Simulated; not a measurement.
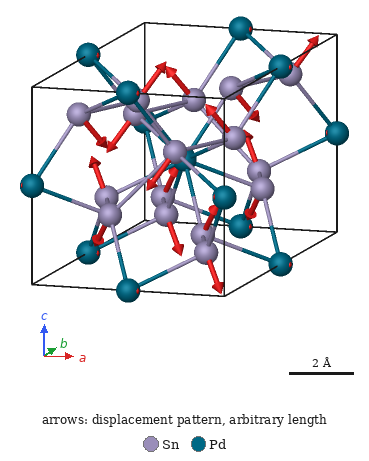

The lowest optical mode of a crystal of Sn₄Pd, space group Ccce (No. 68), at the zone centre. The red arrows are the displacements of the atoms (eigenvector over the root of the mass), of arbitrary overall length and sign. A ball-and-stick model of the conventional cell (2 times the calculation's cell), seen slightly off an axis. Lengths and directions refer to the drawn axes.

Level of theory: DFT LDA, scalar-relativistic, plane waves, PAW. (plane-wave cutoff 420 eV; k-point mesh 6 × 6 × 6; occupations fermi dirac; smearing width 0.15 eV; no spin polarisation)

The frequencies depend somewhat on the k-mesh and the smearing.

### Is the structure stable against all modes at this point?

Yes: this softest mode has a real frequency, and so have all others here. That speaks for this wave vector alone: the rest of the zone isn't judged here. This is the B₃g mode at 44 cm⁻¹, the lowest optical level, Raman-active by symmetry. Atoms of one kind move against one another, with no net shift of any sublattice.

Cost: the LDA phonon run behind this took 26 min of wall time on 2 threads of Intel Xeon 6975P-C (Granite Rapids), with a peak memory of 5.1 GiB. Command: `dft run input.yaml --threads 2 --pin off --max-ram 6144MiB --backend cpu --events-out ev --progress --plain --runs-dir out`. The host was shared, so the time is rough. The program was a development build.
